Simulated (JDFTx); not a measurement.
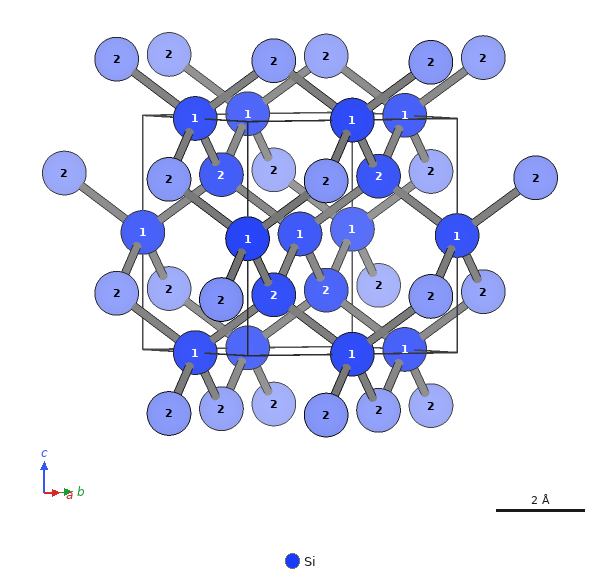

The input geometry (ball-and-stick view of the cell 4 times as large as that of the calculation, set on its symmetry axes, seen at an oblique angle; neighbours outside the cell are drawn fainter; atoms are numbered from 1 in the order of the input). Near neighbours in the crystal (not all of them lie inside the picture): Si has 4 Si at 2.31 Å.

## Si: single-point calculation at one volume of an equation of state

- system: Si (Fd-3m, 2 atoms in the cell)
- method: Kohn-Sham DFT of a periodic cell, PBE, PseudoDojo-SR-PBE-0.5-standard, no spin polarisation (JDFTx 1.7.0 (patched build))

The structure derives from a Materials Project entry. It belongs to a series of runs on one base structure; here: volume scaled by 0.94.

**The program's output**
```
*************** JDFTx 1.7.0 (patched build) ***************

Input parsed successfully to the following command list (including defaults):
[... the input with its defaults ...]

---------- Setting up symmetries ----------

Found 48 point-group symmetries of the bravais lattice
Found 48 space-group symmetries with basis
Applied RMS atom displacement 0 bohrs to make symmetries exact.

---------- Initializing the Grid ----------
R =
[            0      5.03855      5.03855  ]
[      5.03855            0      5.03855  ]
[      5.03855      5.03855            0  ]
unit cell volume = 255.828
G =
[  -0.623511   0.623511   0.623511  ]
[   0.623511  -0.623511   0.623511  ]
[   0.623511   0.623511  -0.623511  ]
Minimum fftbox size, Smin = [  28  28  28  ]
Chosen fftbox size, S = [  28  28  28  ]

---------- Exchange Correlation functional ----------
Initalized PBE GGA exchange.
Initalized PBE GGA correlation.

---------- Setting up pseudopotentials ----------
Width of ionic core gaussian charges (only for fluid interactions / plotting) set to 0

Reading pseudopotential file 'pseudo/Si.upf':
  'Si' pseudopotential, 'PBE' functional
  Generated using ONCVPSP code by D. R. Hamann
  4 valence electrons, 2 orbitals, 6 projectors, 1001 radial grid points, with lMax = 2
    3S    l: 0   occupation:  2.0   eigenvalue: -0.397365
    3P    l: 1   occupation:  2.0   eigenvalue: -0.149981
  Core radius for overlap checks: 1.86 bohrs.

Initialized 1 species with 2 total atoms.

Folded 1 k-points by 8x8x8 to 512 k-points.

---------- Setting up k-points, bands, fillings ----------
Reduced to 29 k-points under symmetry.
Computing the number of bands and number of electrons
Calculating initial fillings.
nElectrons:   8.000000   nBands: 9   nStates: 29

----- Setting up reduced wavefunction bases (one per k-point) -----
average nbasis = 932.986 , ideal nbasis = 933.148

---------- Setting up ewald sum ----------
Optimum gaussian width for ewald sums = 2.288424 bohr.
Real space sum over 1331 unit cells with max indices [  5  5  5  ]
Reciprocal space sum over 2197 terms with max indices [  6  6  6  ]

---------- Allocating electronic variables ----------
Initializing wave functions:  linear combination of atomic orbitals
Note: number of bands (9) exceeds available atomic orbitals (8)
Si pseudo-atom occupations:   s ( 2 )  p ( 2 )
	FillingsUpdate:  mu: +0.285223355  nElectrons: 8.000000
LCAOMinimize: Iter:   0  F: -7.8473552396692670  |grad|_K:  1.221e-04  alpha:  1.000e+00
	FillingsUpdate:  mu: +0.285055970  nElectrons: 8.000000
LCAOMinimize: Iter:   1  F: -7.8473718340448526  |grad|_K:  2.176e-06  alpha:  9.481e-01  linmin:  6.879e-03  cgtest: -1.024e-02
	FillingsUpdate:  mu: +0.285057375  nElectrons: 8.000000
LCAOMinimize: Iter:   2  F: -7.8473718396009957  |grad|_K:  2.310e-08  alpha:  9.995e-01  linmin: -1.892e-03  cgtest:  3.208e-02
LCAOMinimize: Encountered beta<0, resetting CG.
	FillingsUpdate:  mu: +0.285057406  nElectrons: 8.000000
LCAOMinimize: Iter:   3  F: -7.8473718396015908  |grad|_K:  7.028e-10  alpha:  9.308e-01  linmin: -4.241e-01  cgtest:  7.196e-01
LCAOMinimize: Encountered beta<0, resetting CG.
LCAOMinimize: Converged (|Delta F|<1.000000e-06 for 2 iters).

-------- Electronic minimization -----------
Will mix electronic density at each iteration.
	FillingsUpdate:  mu: +0.285057406  nElectrons: 8.000000
	FillingsUpdate:  mu: +0.249759617  nElectrons: 8.000000
SCF: Cycle:  0   F: -7.913199695316360   dF: -6.583e-02   |Residual|: 6.567e-02   |deigs|: 1.462e-01
	FillingsUpdate:  mu: +0.252824502  nElectrons: 8.000000
SCF: Cycle:  1   F: -7.914826564204689   dF: -1.627e-03   |Residual|: 3.895e-02   |deigs|: 1.133e-02
	FillingsUpdate:  mu: +0.259319444  nElectrons: 8.000000
SCF: Cycle:  2   F: -7.915265895173539   dF: -4.393e-04   |Residual|: 6.940e-03   |deigs|: 6.558e-03
	FillingsUpdate:  mu: +0.258484045  nElectrons: 8.000000
SCF: Cycle:  3   F: -7.915274327605283   dF: -8.432e-06   |Residual|: 3.120e-03   |deigs|: 1.929e-03
	FillingsUpdate:  mu: +0.259242301  nElectrons: 8.000000
SCF: Cycle:  4   F: -7.915279281360180   dF: -4.954e-06   |Residual|: 2.902e-04   |deigs|: 7.496e-04
	FillingsUpdate:  mu: +0.259334012  nElectrons: 8.000000
SCF: Cycle:  5   F: -7.915279550543302   dF: -2.692e-07   |Residual|: 2.099e-04   |deigs|: 2.681e-04
	FillingsUpdate:  mu: +0.259301487  nElectrons: 8.000000
SCF: Cycle:  6   F: -7.915279646137861   dF: -9.559e-08   |Residual|: 3.866e-05   |deigs|: 2.201e-04
	FillingsUpdate:  mu: +0.259310822  nElectrons: 8.000000
SCF: Cycle:  7   F: -7.915279669284607   dF: -2.315e-08   |Residual|: 2.992e-05   |deigs|: 1.561e-04
	FillingsUpdate:  mu: +0.259307411  nElectrons: 8.000000
SCF: Cycle:  8   F: -7.915279679324665   dF: -1.004e-08   |Residual|: 8.111e-06   |deigs|: 1.167e-04
	FillingsUpdate:  mu: +0.259306688  nElectrons: 8.000000
SCF: Cycle:  9   F: -7.915279682003605   dF: -2.679e-09   |Residual|: 3.311e-06   |deigs|: 9.316e-05
	FillingsUpdate:  mu: +0.259306436  nElectrons: 8.000000
SCF: Cycle: 10   F: -7.915279683455697   dF: -1.452e-09   |Residual|: 1.337e-06   |deigs|: 1.830e-04
SCF: Converged (|Delta E|<1.000000e-08 for 2 iters).

Setting wave functions to eigenvectors of Hamiltonian

# Stress tensor in Cartesian coordinates [Eh/a0^3]:
[ -0.000266977            0            0  ]
[            0 -0.000266977            0  ]
[            0            0 -0.000266977  ]

# Ionic positions in lattice coordinates:
ion Si   0.500000000000000   0.500000000000000   0.500000000000000 1
ion Si   0.750000000000000   0.750000000000000   0.750000000000000 1

# Forces in Cartesian coordinates:
force Si   0.000000000000000   0.000000000000000  -0.000000000000000 1
force Si  -0.000000000000000  -0.000000000000000  -0.000000000000000 1

# Energy components:
   Eewald =       -8.5529280534123906
       EH =        0.5244189464480322
     Eloc =       -1.6179791927902174
      Enl =        1.1697163031890303
      Exc =       -3.1231295957583214
 Exc_core =        0.5446627323247408
       KE =        3.1399616090473899
-------------------------------------
     Etot =       -7.9152772509517373
       TS =        0.0000024325039601
-------------------------------------
        F =       -7.9152796834556973

IonicMinimize: Iter:   0  F: -7.915279683455697  |grad|_K:        nan
IonicMinimize: None of the convergence criteria satisfied after 0 iterations.

#--- Lowdin population analysis ---
# oxidation-state Si +0.037 +0.037

Dumping 'run.eigStats' ...
	eMin: -0.203276 at state 0 ( [ +0.000000 +0.000000 +0.000000 ] spin 0 )
	HOMO: +0.250582 at state 0 ( [ +0.000000 +0.000000 +0.000000 ] spin 0 )
	mu  : +0.259306
	LUMO: +0.269662 at state 17 ( [ +0.000000 +0.375000 +0.375000 ] spin 0 )
	eMax: +0.684182 at state 4 ( [ +0.000000 +0.000000 +0.500000 ] spin 0 )
	HOMO-LUMO gap: +0.019079
	Optical gap  : +0.094645 at state 0 ( [ +0.000000 +0.000000 +0.000000 ] spin 0 )
Done!
```

This output came from the following input.

**Input file**
```
lattice \
    0.0000000000     5.0385533567     5.0385533567 \
    5.0385533567     0.0000000000     5.0385533567 \
    5.0385533567     5.0385533567     0.0000000000
coords-type Lattice
ion Si     0.5000000000     0.5000000000     0.5000000000 1
ion Si     0.7500000000     0.7500000000     0.7500000000 1

ion-species pseudo/Si.upf
elec-cutoff 18
elec-ex-corr gga-PBE
kpoint-folding 8 8 8
elec-smearing Fermi 0.0018374661
elec-n-bands 9
electronic-SCF nIterations 100 energyDiffThreshold 1e-08
electronic-minimize nIterations 30 energyDiffThreshold 1e-7
forces-output-coords Cartesian

dump-name run.$VAR
dump End Ecomponents EigStats BandEigs Kpoints Forces Stress ElecDensity Dtot KEdensity
```

Run as:
```bash
jdftx -c 1 -i Si.in -o Si.out
```

**Results in brief**

| quantity | value |
| --- | --- |
| outcome | converged |
| space group (tolerance 0.01 Å) | Fd-3m (227) |
| electrons treated | 8 |
| free energy | −215.3857 eV |
| Fermi energy | 7.056 eV |
| gap on the k-point mesh | 0.52 eV |
| pressure | 7.85 GPa |
| largest force (length of the vector) | under 0.001 eV/Å |
| hardware | 1 thread of Arm Neoverse V2, 24 GiB of memory available, shared host |
| wall time | 8.3 s |
| peak memory | 0.05 GiB |

**Notes**

Points of doubt noted for this run: empty levels loose. The cell is under a pressure of 7.9 GPa at this level, so it is not at its volume of zero pressure.
